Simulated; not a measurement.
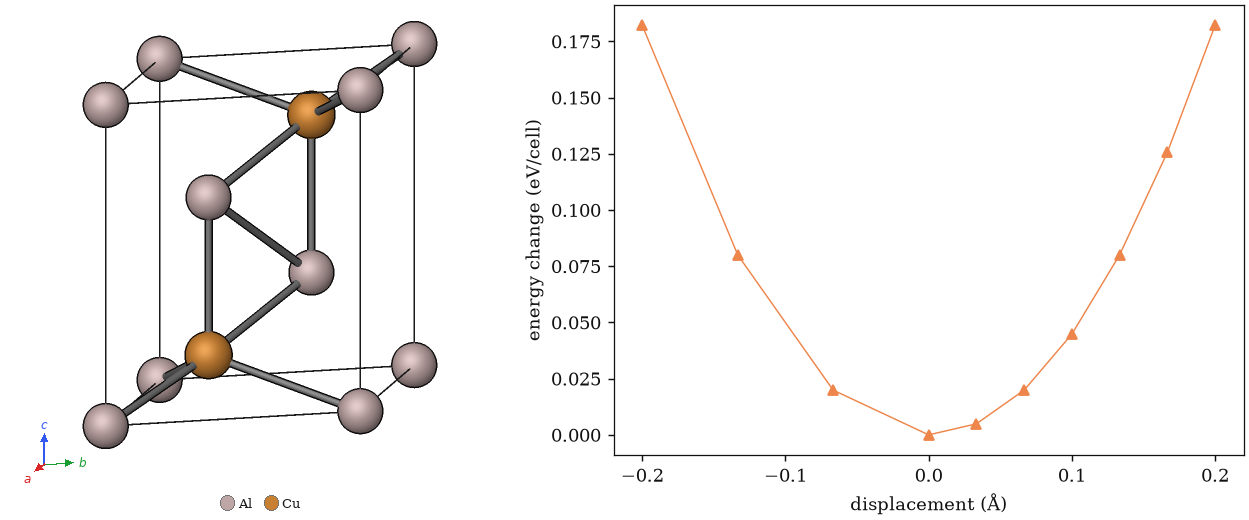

The picture above shows the energy change against displacement for Al₃Cu₂, space group P-3m1 (No. 164). The cell is drawn beside the plot.

Structure:
```xyz
5
Lattice="4.0986 0.0000 0.0000 -2.0493 3.5495 0.0000 0.0000 0.0000 4.9821" Properties=species:S:1:pos:R:3 pbc="T T T"
Al    0.0000    0.0000    0.0000
Al    0.0000    2.3663    1.7512
Al    2.0493    1.1832    3.2309
Cu    0.0000    2.3663    4.1964
Cu    2.0493    1.1832    0.7857
```

Computed with an electronic-structure code: one atom of a crystal moved along a line, all else fixed, by plane-wave density functional theory with PAW datasets, free energies less that of the undisturbed cell, pressure positive in compression; scalar-relativistic. Level: PBEsol, no spin polarisation.

- wave cutoff: 420 eV
- k mesh: 12×12×10
- occupations: Gaussian
- smearing width: 0.15 eV
- k shift: (0, 0, 0) (mesh steps)
- start: relaxed
- moved atom: 1
- direction: (0.7071, 0.7071, 0) (Cartesian unit vector)

The points at displacement −0.1333, 0.0667 and 0.2 follow from computed ones by symmetry.

From this curve and the settings, what does the calculation give for the force along the direction (sum over moved atoms) and pressure at the same points?

The force along the direction (sum over moved atoms) falls from 1.86 eV/Å at displacement −0.2000 Å to −1.86 eV/Å at 0.2000 Å, and changes sign near 0.000 Å. The pressure goes from 1.220 GPa at displacement −0.2000 Å to 1.220 GPa at 0.2000 Å, not monotonically, with a low of −0.012 GPa at 0.0000 Å.

```json
{"displacement (Å)": "-0.2000", "force along the direction (sum over moved atoms) (eV/Å)": "1.86", "pressure (GPa)": "1.220"}
{"displacement (Å)": "-0.1333", "force along the direction (sum over moved atoms) (eV/Å)": "1.21", "pressure (GPa)": "0.532"}
{"displacement (Å)": "-0.0667", "force along the direction (sum over moved atoms) (eV/Å)": "0.60", "pressure (GPa)": "0.124"}
{"displacement (Å)": "0.0000", "force along the direction (sum over moved atoms) (eV/Å)": "0.00", "pressure (GPa)": "-0.012"}
{"displacement (Å)": "0.0333", "force along the direction (sum over moved atoms) (eV/Å)": "-0.30", "pressure (GPa)": "0.022"}
{"displacement (Å)": "0.0667", "force along the direction (sum over moved atoms) (eV/Å)": "-0.60", "pressure (GPa)": "0.124"}
{"displacement (Å)": "0.1000", "force along the direction (sum over moved atoms) (eV/Å)": "-0.90", "pressure (GPa)": "0.294"}
{"displacement (Å)": "0.1333", "force along the direction (sum over moved atoms) (eV/Å)": "-1.21", "pressure (GPa)": "0.532"}
{"displacement (Å)": "0.1667", "force along the direction (sum over moved atoms) (eV/Å)": "-1.53", "pressure (GPa)": "0.842"}
{"displacement (Å)": "0.2000", "force along the direction (sum over moved atoms) (eV/Å)": "-1.86", "pressure (GPa)": "1.220"}
```

Time and hardware: 7 of the runs behind this (PBEsol single point; inputs of 5 atoms) needed 7.8 to 54 s of wall time each (median 50 s), on one thread of AMD EPYC 9R45 (Zen 5). Launch command: `dft run input.yaml --threads 1 --pin off --max-ram 2560MiB --backend cpu --events-out ev --progress --plain --runs-dir out`. The hosts were shared, and the program was a development build.
